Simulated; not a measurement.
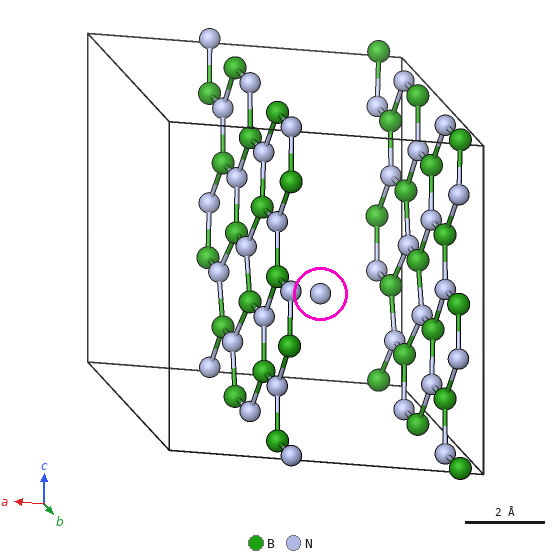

The image is a ball-and-stick drawing of a crystal, viewed from a general direction. The parallelepiped is the supercell. The host is BN, in a cell of 48 sites, and the cell carries a charge of -1. A ring marks the defect's site.

### Where does the cell differ from the host, and how?

An interstitial nitrogen atom. It has no bonds drawn to it.

The atoms were relaxed in the host's cell with DFT PBE, scalar-relativistic, plane waves, PAW.

Run time: a run of the PBE relaxation behind this (49 atoms in its input) took 52 s of wall time on 4 threads of Arm Neoverse V1, with a peak memory of 1.8 GiB. The machine was shared, and the program was a development build.
